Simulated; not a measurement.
Consider Zr₂TlC.

Space group P6_3/mmc. Spin-orbit coupling, left out here, splits and shifts the levels of such heavy elements, by tenths of an eV up to several eV. The cell comes from a database of computed structures, not from a measurement.

```
Zr Tl C
1.0
     3.38072    0.00000    0.00000
    -1.69036    2.92779    0.00000
     0.00000    0.00000   14.99042
Zr Tl C
4 2 2
Cartesian
  0.0000 1.9519 8.7246
  1.6904 0.9759 6.2658
  1.6904 0.9759 1.2294
  0.0000 1.9519 13.7611
  0.0000 1.9519 3.7476
  1.6904 0.9759 11.2428
  0.0000 0.0000 0.0000
  0.0000 0.0000 7.4952
```

These are results of DFT PBE, scalar-relativistic, plane waves, PAW, not measurements.

Question: What makes up the frontier states of this crystal?

Answer: The calculation finds no gap at the Fermi level.
The states at the Fermi level: Zr 4d (75 %) and Tl 6p (15 %) by Löwdin projection on a minimal orbital set; in space Zr about 60 %, Tl about 30 % and C about 15 %.

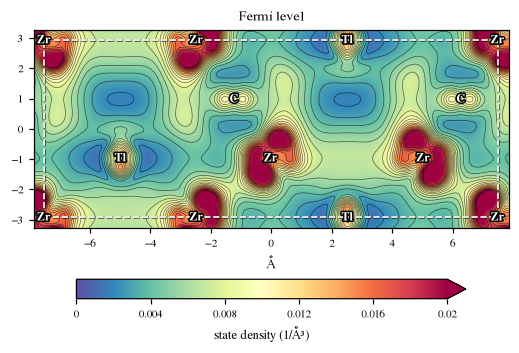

Computed densities of these states (window −0.25 to +0.25 eV about the Fermi level) on the (110) plane of the conventional cell.

In a PAW calculation such maps are meaningful between the atoms, not at the nuclei.

The run took 23 s on 2 threads of Arm Neoverse N1, on a shared host, peak memory 0.6 GiB.
